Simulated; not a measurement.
BiPd

```cif
data_structure
_symmetry_space_group_name_H-M 'P 1'
_symmetry_Int_Tables_number 1
_cell_length_a 5.5884
_cell_length_b 10.7289
_cell_length_c 5.6392
_cell_angle_alpha 90.000
_cell_angle_beta 100.198
_cell_angle_gamma 90.000
_cell_volume 332.77
loop_
_atom_site_label
_atom_site_type_symbol
_atom_site_fract_x
_atom_site_fract_y
_atom_site_fract_z
_atom_site_occupancy
Bi1 Bi 0.11613 0.14004 0.91194 1
Bi2 Bi 0.88387 0.64004 0.58806 1
Bi3 Bi 0.64849 0.14436 0.35199 1
Bi4 Bi 0.35151 0.64436 0.14801 1
Bi5 Bi 0.11613 0.35996 0.41194 1
Bi6 Bi 0.88387 0.85996 0.08806 1
Bi7 Bi 0.64849 0.35564 0.85199 1
Bi8 Bi 0.35151 0.85564 0.64801 1
Pd1 Pd 0.16890 0.41110 0.93123 1
Pd2 Pd 0.83110 0.91110 0.56877 1
Pd3 Pd 0.59717 0.41895 0.33751 1
Pd4 Pd 0.40283 0.91895 0.16249 1
Pd5 Pd 0.83110 0.58890 0.06877 1
Pd6 Pd 0.16890 0.08890 0.43123 1
Pd7 Pd 0.40283 0.58105 0.66249 1
Pd8 Pd 0.59717 0.08105 0.83751 1
```

Space group P2₁/c; a cell that goes back to a database of computed crystals (as listed there, or changed since), not necessarily the ambient phase.

Computed with an electronic-structure code, DFT PBEsol, spin-orbit coupling, plane waves, PAW.

What can the converged valence pseudo-density and electron localisation function tell about the bonding?

Answer. Bi–Pd (2.86 Å): the density is about 0.3 e/Å³ at the midpoint; the ELF is about 0.30 at the midpoint (no shared electron pair shows on this line).
Bi–Pd (2.93 Å): ρ at the midpoint is about 0.28 e/Å³; the ELF is about 0.30 at the midpoint (no shared electron pair shows on this line).

Does the calculation make it a metal, or give it a gap?

Answer. It is gapless in this calculation (a metal or semimetal).

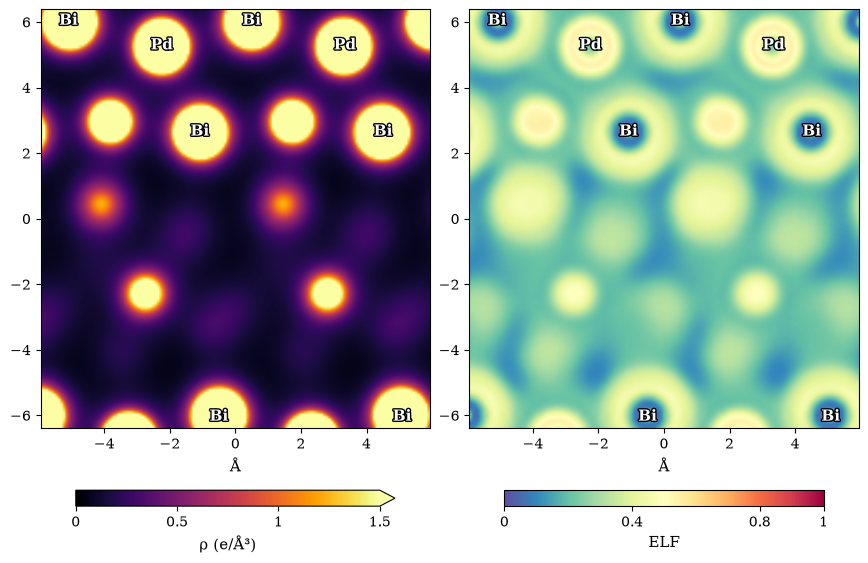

Computed valence pseudo-density and electron localisation function on the (011) plane of the conventional cell, in this order. Atoms just off the plane (Bi, 0.9 Å away and Pd, 0.6 Å away) can leave unmarked features too.

Core electrons are frozen (PAW), and the valence fields are smoothed inside the atomic spheres.

Cost: the PBEsol single point with spin-orbit coupling behind this (16 atoms in its input) needed 24 min of wall time on 8 threads of Intel Xeon at 2.5 GHz (Skylake/Cascade Lake), with a peak memory of 20 GiB. Launch command: `dft run input.yaml --threads 8 --pin off --max-ram 22528MiB --backend cpu --events-out ev --progress --plain --runs-dir out`. The host was shared, so the time is rough. The program was a development build.
